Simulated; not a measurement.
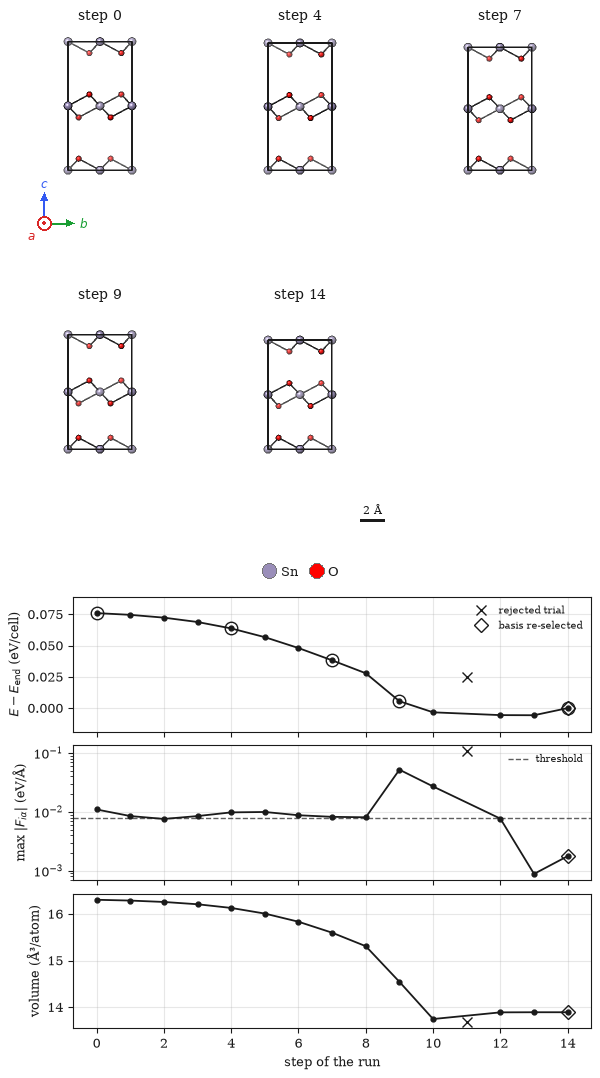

Frames of a relaxation of crystalline SnO₂ (set up in C222_1), marked on the history of the run. A ball-and-stick model of the conventional cell (2 times the calculation's cell), seen along the a axis. Lengths and directions refer to the drawn axes.

Case: mode 1 (-13.0 1/cm) frozen in at 0.15 Å; cell and atoms relaxed.

These are results of an electronic-structure code, DFT r2SCAN, scalar-relativistic, plane waves, PAW, not measurements.

Input
```yaml
crystal:
  lattice:
    - [3.1886189635, 0.0, 0.0]
    - [-1.5943094818, 2.7614250254, 0.0]
    - [0.0, 0.0, 11.109415483]
  atoms:
    - { symbol: Sn, position: [-0.0468503721, 0.0, 0.5] }
    - { symbol: Sn, position: [0.0468503721, 0.0, 0.0] }
    - { symbol: O, position: [0.6196243572, 0.3333333333, 0.4107672637] }
    - { symbol: O, position: [0.7137089761, 0.3333333333, 0.0892327363] }
    - { symbol: O, position: [0.2862910239, 0.6666666667, 0.5892327363] }
    - { symbol: O, position: [0.3803756428, 0.6666666667, 0.9107672637] }
basis:
  ecutwfc: 500
kpoints:
  mp_grid: { grid: [12, 12, 2] }
hamiltonian:
  xc: r2scan
scf:
  occupations: { method: gaussian, width: 0.05 }
output:
  forces: true
  stress: true
  eigenvalues: true
relax:
  adjacent_minimum: "off"
  f_tol: 0.008
  max_steps: 80
  cell: { stress_tol: 0.08 }
```

Command:
```bash
dft run input.yaml --threads 2 --pin off --max-ram 5120MiB --backend cpu --events-out ev --progress --plain --runs-dir out
```

Q: What happens along the run?

A: The largest moves relative to the cell, 0.67 Å, are those of O3, O4, O5 and O6. O6 goes roughly along +a. Largest moves by element: O 0.67 Å, Sn 0.65 Å. Cell: a 3.189 → 3.204 Å (+0.5 %), b 5.523 → 5.518 Å (−0.1 %), c 11.109 → 9.428 Å (−15.1 %). Volume −14.8 %. The space group, which depends on the tolerance, stays C222_1 (No. 20). Over 12 accepted moves (14 points after the start) the energy falls by 76.0 meV per cell of the calculation. Largest force component: 0.011 eV/Å at the start, 0.0018 eV/Å at the end. Pressure: 0.00 GPa at the start and 0.02 GPa at the end. The line search rejected the trial step at point 11 of the run, counted from 0. At 1 point the geometry stayed and the basis and grid were re-selected for the new cell (energy shift of 5.7 meV per cell of the calculation at most each time). Cost: 8.2 min on 2 threads of Arm Neoverse V1, with other jobs on the host, peak memory 0.67 GiB. Energy changes below include the shifts from bases selected anew. From step 0 to 4: Sn and O atoms move most (0.25 Å), volume −1.1 %, energy −12.3 meV per cell of the calculation. From step 4 to 7: Sn and O atoms move most (0.28 Å), volume −3.3 %, energy −25.5 meV per cell of the calculation. From step 7 to 9: O atoms move most (0.16 Å), volume −6.8 %, energy −32.7 meV per cell of the calculation. From step 9 to 14: O atoms move most (0.05 Å), volume −4.5 %, energy −5.5 meV per cell of the calculation.

| step | E − E(0), meV/atom | largest force component, eV/Å | pressure, GPa | volume, Å³/atom | note |
| --- | --- | --- | --- | --- | --- |
| 0 | 0.00 | 0.0110 | 0.00 | 16.303 |  |
| 1 | -0.23 | 0.0085 | -0.02 | 16.286 |  |
| 2 | -0.61 | 0.0076 | -0.03 | 16.256 |  |
| 3 | -1.19 | 0.0085 | -0.04 | 16.207 |  |
| 4 | -2.04 | 0.0098 | -0.07 | 16.128 |  |
| 5 | -3.21 | 0.0099 | -0.10 | 16.007 |  |
| 6 | -4.66 | 0.0088 | -0.13 | 15.832 |  |
| 7 | -6.30 | 0.0082 | -0.16 | 15.597 |  |
| 8 | -8.02 | 0.0081 | -0.17 | 15.307 |  |
| 9 | -11.75 | 0.0519 | 0.12 | 14.542 |  |
| 10 | -13.23 | 0.0270 | 0.59 | 13.745 |  |
| 11 | -8.58 | 0.1064 | 0.60 | 13.674 | rejected |
| 12 | -13.60 | 0.0077 | -0.07 | 13.888 |  |
| 13 | -13.62 | 0.0009 | 0.00 | 13.890 |  |
| 14 | -12.67 | 0.0018 | 0.02 | 13.890 | same geometry, new basis |

Limits of the set-up: without a dispersion correction the spacing of layers or molecules that only dispersion holds together is unreliable.
